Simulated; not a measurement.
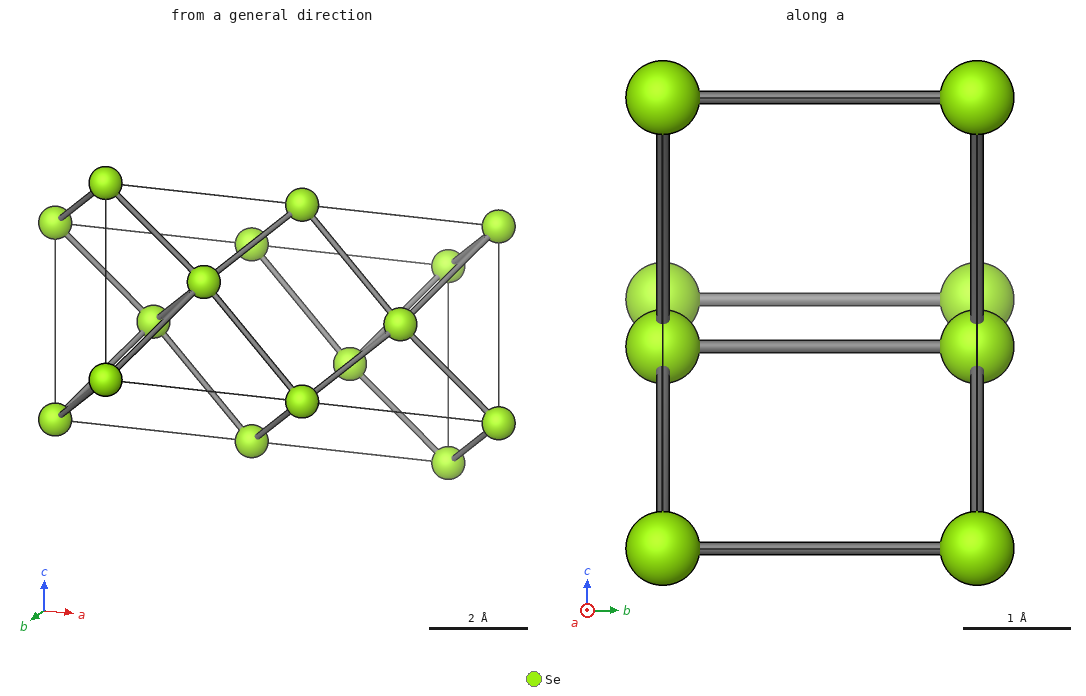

We look at a ball-and-stick model of the crystal from a general direction and along the a axis. The frame is the conventional unit cell; atoms at its boundary are shown with their periodic copies.

The lattice constants are a = 8.60 Å, b = 2.94 Å, c = 4.22 Å, α = 90.00°, β = 90.00°, γ = 90.00°.

**How many atoms count towards one cell?**

4 (selenium), counting shared atoms by their share.

**What is the Hermann-Mauguin symbol of the space group?**

Pmma (No. 51), with Se on 2e and Se on 2a.

**Describe the connectivity.**

The bonds build a three-dimensional framework.

The structure was taken from a structure listed in the Materials Project, with elements exchanged, so it need not be a known form of the compound. The cell was then strained or its atoms displaced on purpose. It went into a calculation with the program.

At this level of theory the cell isn't at rest (stretched, at -7 GPa), so its distances can differ from those at equilibrium, the more so the softer the solid.

Time and hardware: the PBE single point behind this (4 atoms in its input) needed 23 s of wall time on one thread (processor not recorded). Command: `dft run input.yaml --threads 1 --pin off --max-ram 1331MiB --backend cpu --events-out ev --progress --plain --runs-dir out`. The program was a development build.
